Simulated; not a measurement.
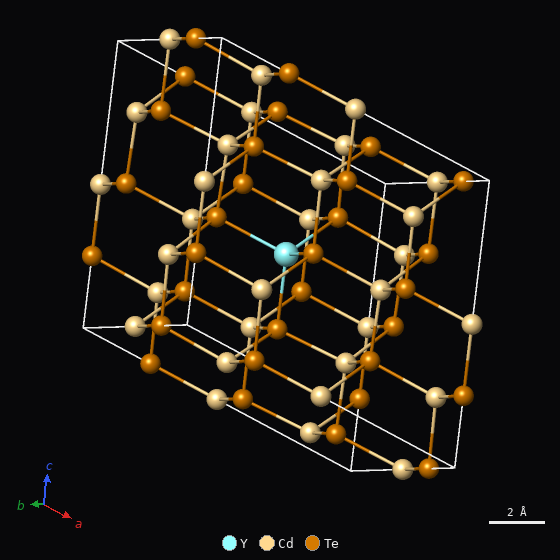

View from a general direction, drawn as a ball-and-stick model. The supercell is drawn as a box. The host is CdTe, in a cell of 32 sites, and the cell carries a charge of +1.

How does this supercell depart from the perfect host?

Answer. Yttrium on a cadmium site (a substitutional impurity). It is bonded to four Te in a tetrahedral arrangement at about 2.9 Å.

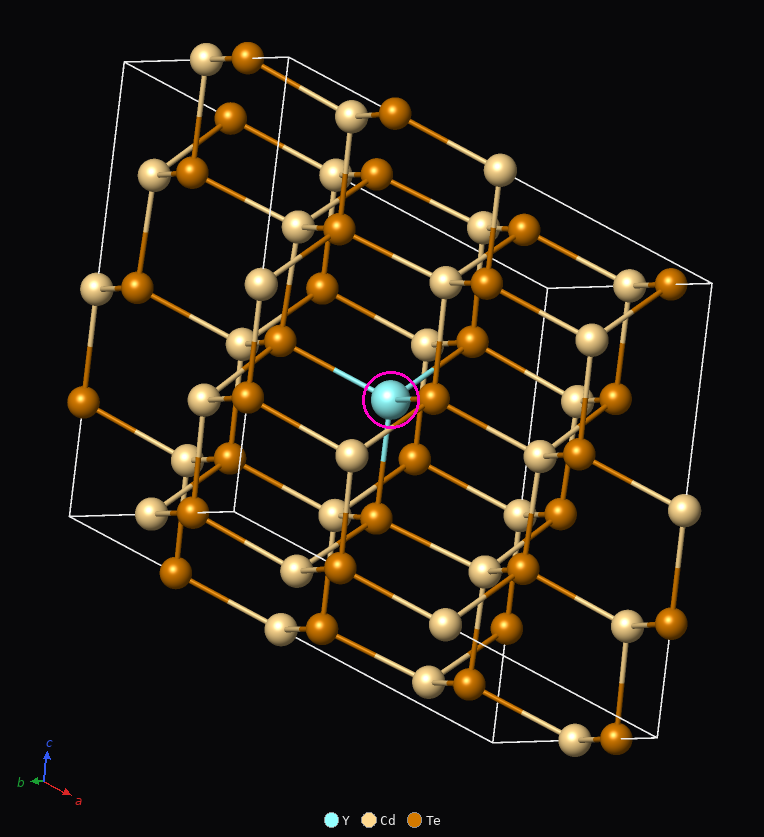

The same cell with a ring at the defect's site.

The atoms were relaxed in the host's cell with DFT PBEsol, scalar-relativistic, plane waves, PAW.

The PBEsol relaxation behind this (32 atoms in its input) took 57 s on 8 threads of Arm Neoverse V2, with a peak memory of 3.6 GiB. The machine was shared with other jobs. The program was a development build.
